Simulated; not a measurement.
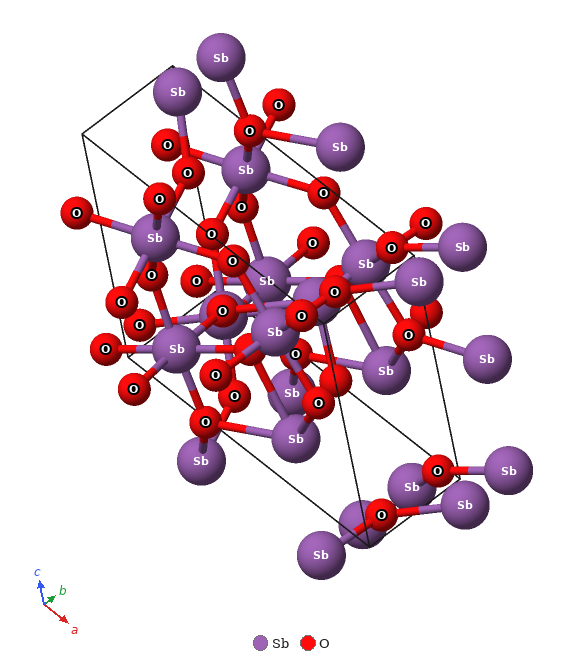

Ball-and-stick drawing of the structure, looking slightly off an axis. The lines enclose the simulation cell; boundary atoms appear with their images. Atoms just outside the outline that bond to atoms inside are added.

The program read this input:
```yaml
crystal:
  lattice:
    - [-3.61691075, 3.62484365, 5.20352739]
    - [3.61691075, -3.62484365, 5.20352739]
    - [3.61691075, 3.62484365, -5.20352739]
  atoms:
    - { symbol: Sb, position: [0.24767901, 0.00034347, 0.24733554] }
    - { symbol: Sb, position: [0.75300793, 0.00034347, 0.75266446] }
    - { symbol: Sb, position: [0.25427821, 0.00442009, 0.75014188] }
    - { symbol: Sb, position: [0.25427821, 0.50413633, 0.24985812] }
    - { symbol: Sb, position: [0.74264471, 0.47836073, 0.73571602] }
    - { symbol: Sb, position: [0.74264471, 0.00692869, 0.26428398] }
    - { symbol: O, position: [0.57342387, 0.07342387, 0.5] }
    - { symbol: O, position: [0.18671488, 0.68671488, 0.5] }
    - { symbol: O, position: [0.16465358, 0.06961941, 0.48703789] }
    - { symbol: O, position: [0.58258152, 0.67761569, 0.51296211] }
    - { symbol: O, position: [0.58258152, 0.06961941, 0.90496583] }
    - { symbol: O, position: [0.16465358, 0.67761569, 0.09503417] }
    - { symbol: O, position: [0.93441675, 0.93441675, 0.0] }
    - { symbol: O, position: [0.32043908, 0.32043908, 0.0] }
    - { symbol: O, position: [0.34666265, 0.94412051, 0.02082795] }
    - { symbol: O, position: [0.92329256, 0.3258347, 0.97917205] }
    - { symbol: O, position: [0.92329256, 0.94412051, 0.59745786] }
    - { symbol: O, position: [0.34666265, 0.3258347, 0.40254214] }
    - { symbol: O, position: [0.83109402, 0.33109402, 0.5] }
basis:
  ecutwfc: 420
kpoints:
  mp_grid: { grid: [6, 6, 6] }
hamiltonian:
  xc: pbe
scf:
  occupations: { method: gaussian, width: 0.02 }
output:
  forces: true
  stress: true
  eigenvalues: true
  populations: true
  write_density: true
  write_potential: true
  elf: true
  volumetric_format: npy
```
Run as:
```sh
dft run input.yaml --threads 4 --pin off --max-ram 7168MiB --backend cpu --events-out ev --progress --plain --runs-dir out
```

Calculation details: DFT PBE, scalar-relativistic, plane waves, PAW; a 420 eV plane-wave basis, a 6×6×6 grid in reciprocal space, Gaussian smearing of 0.02 eV, no spin polarisation.

### Metal or not?

A semiconductor at this level, with a gap of 1.99 eV on the k-mesh (the true edges may lie between mesh points, so the gap can be somewhat smaller).

### What is the pressure at this volume?

The computed pressure is 6.6 GPa (compressed: it would expand).

Starting structure: a structure listed in the Materials Project. Earlier steps of the study may have refined or changed the cell and positions. It was the input of a calculation with the program.

At this level of theory the cell isn't at rest (compressed, at 7 GPa), so its distances can differ from those at equilibrium, the more so the softer the solid.

Time and hardware: the PBE single point behind this (19 atoms in its input) needed 63 s on 4 threads of Arm Neoverse V1, with a peak memory of 1.4 GiB. The host was shared, and the program was a development build.
